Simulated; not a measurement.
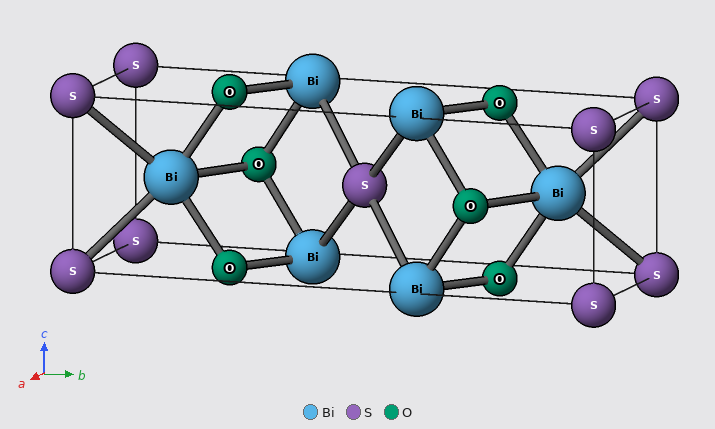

The crystal in a ball-and-stick representation, seen slightly off an axis. The conventional unit cell is drawn as a box. Cell: a = 3.98 Å, b = 12.08 Å, c = 3.89 Å, α = 90.00°, β = 90.00°, γ = 90.00°.

The cell started as a structure listed in the Materials Project. Earlier steps of the study may have refined or changed the cell and positions. It was run through an electronic-structure code as a DFT input.

Characterise what is shown.

The material is Bi2SO2. The symmetry is that of Pnnm (No. 58), on a primitive orthorhombic lattice. Content of the cell: 4 Bi, 2 S, 4 O (Z = 2). The coordination shell of Bi holds four O and two S (about 2.2 to 2.5 Å to O, 3.0 Å to S). Around each S lie four Bi in a distorted square planar arrangement at about 3.0 Å. Each O atom is coordinated by four Bi in a distorted tetrahedral arrangement at about 2.2 to 2.5 Å. The bonds build a three-dimensional framework.

Method: DFT PBE, scalar-relativistic, plane waves, PAW; a cutoff energy of 420 eV, an 8×4×8 sampling of the Brillouin zone, Gaussian smearing of 0.02 eV, no spin polarisation.

What does the calculation say: metal or gapped?

A semiconductor at this level, with a gap of 0.89 eV, indirect.

What are the atomic charges by Bader's partition?

Bi +1.70 e; S -1.07 e; O -1.17 e.

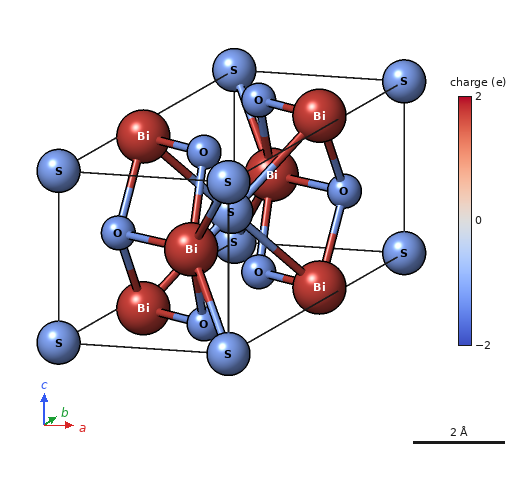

The atoms coloured by those charges. The run's cell of 10 atoms is drawn.

Is this an equilibrium geometry for the method given?

Yes. All forces vanish to within 0.01 eV/Å. The pressure is 0.0 GPa, close to zero.

The PBE single point behind this (10 atoms in its input) needed 2.6 min of wall time on 2 threads of Arm Neoverse V2, with a peak memory of 1.6 GiB. Command: `dft run input.yaml --threads 2 --pin off --max-ram 5120MiB --backend cpu --events-out ev --progress --plain --runs-dir out`. The host was shared, and the program was a development build.
